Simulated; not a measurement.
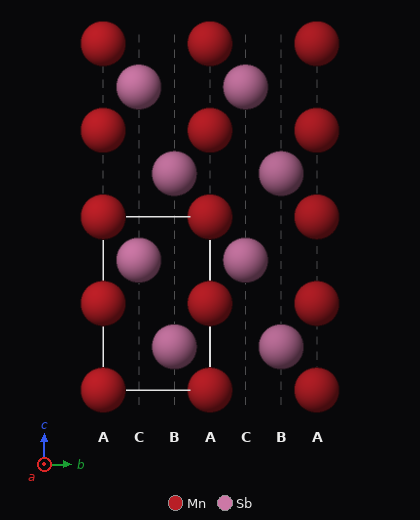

Projection along an edge of the hexagonal mesh, stacking direction c upwards. The dashed lines mark the three columns A (0, 0), B (1/3, 2/3) and C (2/3, 1/3). The sequence starts with the first layer at or above the cell's origin.

MnSb (space group P6_3/mmc, No. 194). Coordinates: a calculation's input that goes back to an entry of the Crystallography Open Database (an earlier step may have relaxed or displaced it).

Question: Read off the stacking sequence over one period.

Answer: Mn(A) – Sb(B) – Mn(A) – Sb(C) (four layers in 5.80 Å).

Question: How are the Sb layers alone stacked?

Answer: Sb layers alone: BC, the hexagonal close-packed type.

Question: Which positions between or in the Sb layers do the other atoms fill?

Answer: Mn: two octahedral sites (per hexagonal cell).

Heights of the layers:

```csv
layer,atoms (column),height (Å),to next (Å)
1,Mn(A),0.00,1.45
2,Sb(B),1.45,1.45
3,Mn(A),2.90,1.45
4,Sb(C),4.35,1.45
```
